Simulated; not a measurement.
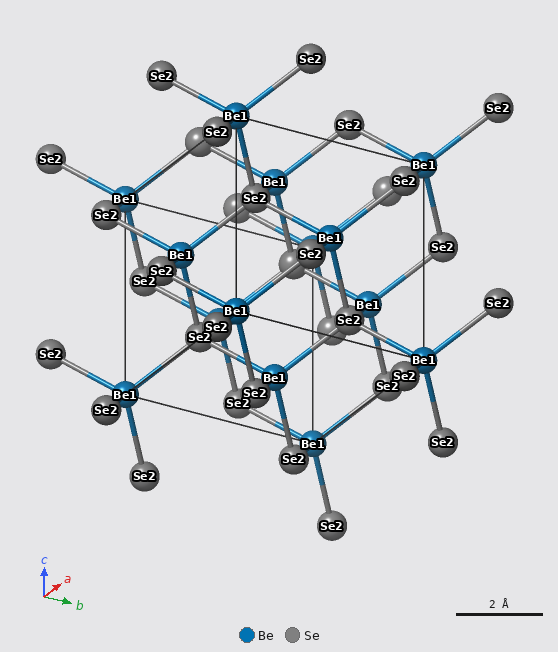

The starting point is a symmetric starting cell of BeSe. A ball-and-stick model of the conventional cell (4 times the calculation's cell), seen from a free direction. Lengths and directions refer to the drawn axes.

Theory: DFT PBE, scalar-relativistic, plane waves, PAW. Set-up: plane-wave cutoff 420 eV; k-point mesh 8 × 8 × 8; occupations gaussian; smearing width 0.02 eV; no spin polarisation.

Now this is done to it. The cell is strained by +2.0 % along a and +3.5 % across it (volume +9.3 %), the atoms keeping their fractional coordinates. No relaxation follows. The starting cell wasn't computed here and needn't be at equilibrium, so the pressure needn't be due to the change alone.

Question: What does the calculation give for the changed structure?

Answer: The pressure is −1.8 GPa (not all of it need come from the change, since the unchanged cell can be under pressure at this level too). The principal stresses (compression positive) are −1.1 GPa along a and −2.2 GPa across it. All forces vanish by symmetry. Among the bonded contacts that change: Be–Se 2.195 → 2.261 Å. The space group (tolerance 0.01 Å) goes from F-43m (No. 216) to I-4m2 (No. 119).

Drawn alike, the variant:

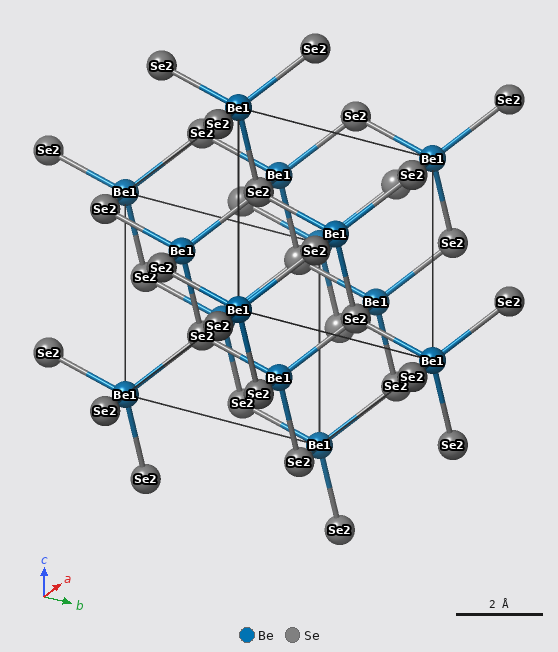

The PBE single point behind this (2 atoms in its input) took 5.4 s (wall time) on one thread (processor not recorded). Launch command: `dft run input.yaml --threads 1 --pin off --max-ram 1331MiB --backend cpu --events-out ev --progress --plain --runs-dir out`. The program was a development build.
